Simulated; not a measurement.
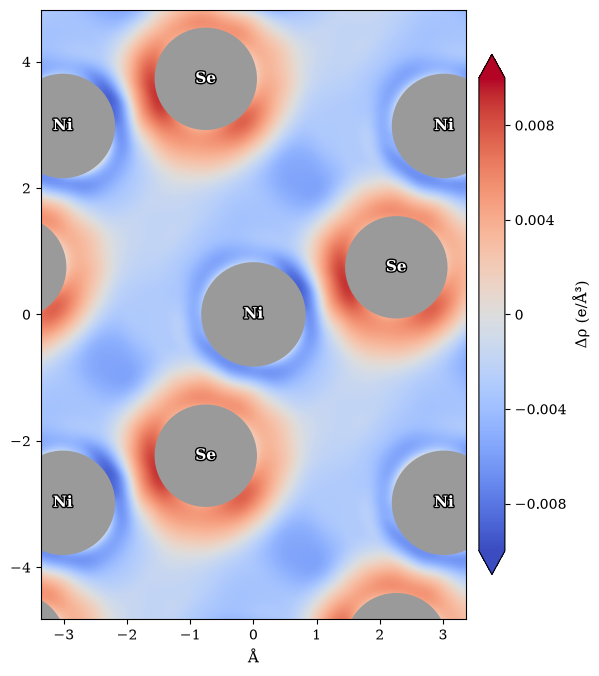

Ni$_{3}$Se$_{2}$: difference of two self-consistent densities at the same geometry, ρ(r2SCAN) − ρ(PBE), on the (101) plane of the conventional cell. Grey discs cover the cores, where the PAW densities can't be compared. Cores are masked to 0.8 Å (Ni) and 0.8 Å (Se).

Space group R32; not relaxed (largest force 0.5 eV/Å); spin-polarised.

Both runs: unnamed code, scalar-relativistic, plane waves and PAW, same cutoff, k-points and PAW files (made with PBE).

**What differs between the two levels of theory?**

Against PBE, and outside the masked cores, the largest gain lies at the edge of the masked core of Se, and the largest loss lies at the edge of the masked core of Ni.
Bader charges are Ni +0.24 and Se −0.36 e with PBE and Ni +0.29 and Se −0.44 e with r2SCAN.
At this volume the pressure is 2 GPa with PBE and −2 GPa with r2SCAN.

Of two timed runs behind this (inputs of 5 atoms), the shorter took 60 s of wall time and the longer 62 s, on 2 threads of AMD EPYC 7R43 (Zen 3). The hosts were shared, and the program was a development build.
